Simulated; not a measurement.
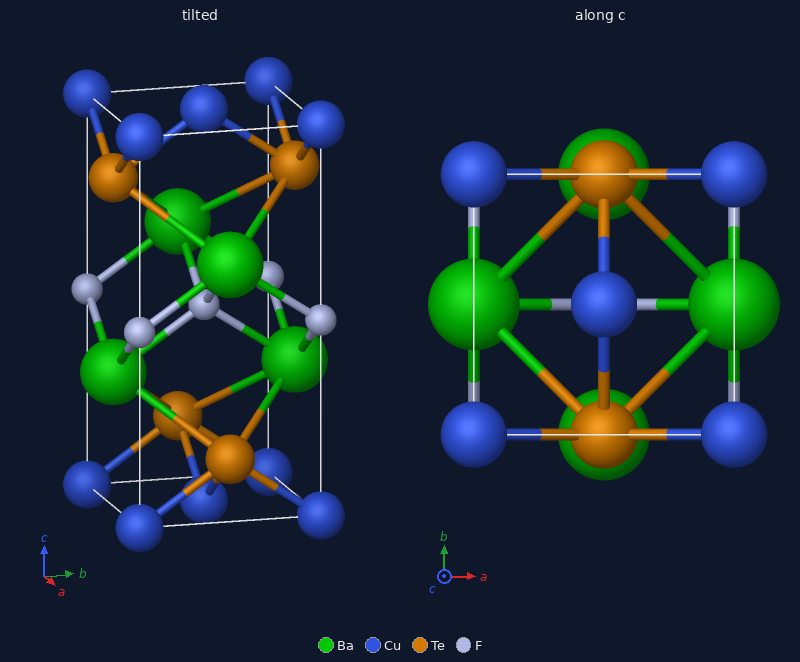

Shown here is a ball-and-stick view of the crystal, taken slightly off an axis and along the c axis. Lines trace the edges of the conventional unit cell.

BaCuTeF, space group P4/nmm (No. 129), a = 4.419 Å, b = 4.419 Å, c = 9.429 Å, α = 90.00°, β = 90.00°, γ = 90.00°. Origin of the cell: a structure listed in the Materials Project. Earlier steps of the study, as a rule a relaxation of our own, may have changed the cell and positions, so they can lie some per cent off the listed ones. It was run through an electronic-structure code as a DFT input.

This one geometry was computed with an electronic-structure code (DFT, plane waves, PAW) at five levels of theory: r2SCAN, PBE with spin-orbit coupling, PBE, PBE0 and HSE06. It was relaxed beforehand with r2SCAN.

How does the band gap change with the level of theory?

PBE with spin-orbit coupling: a gap of 0.79 eV, direct; PBE: a gap of 0.95 eV, direct; r2SCAN: a gap of 1.23 eV, direct; HSE06: a gap of 1.95 eV, direct; PBE0: a gap of 2.63 eV, direct.

Collect the results in a table.

| level | cutoff (eV) | k-mesh of the run's cell | gap (eV) | pressure (GPa) |
| --- | --- | --- | --- | --- |
| r2SCAN | 500 | 6×6×4 | 1.23 | 0.0 |
| PBE with spin-orbit coupling | 420 | 6×6×4 | 0.79 | 1.1 |
| PBE | 420 | 6×6×4 | 0.95 | 1.1 |
| PBE0 | 420 | 4×4×2 | 2.63 | 0.6 |
| HSE06 | 420 | 4×4×2 | 1.95 | 0.7 |

Gaps are taken on the k-mesh or band path of each run.

Timing: 5 timed runs behind this (inputs of 8 atoms) needed 18 s to 2.6 min of wall time each (median 2 min), on 4 threads of Arm Neoverse V1. For example: PBE band structure, 18 s; r2SCAN single point, 21 s; HSE06 single point, 2.5 min; PBE0 single point, 2.6 min. This isn't a like-for-like benchmark. The hosts were shared, so the times are rough. The program was a development build.
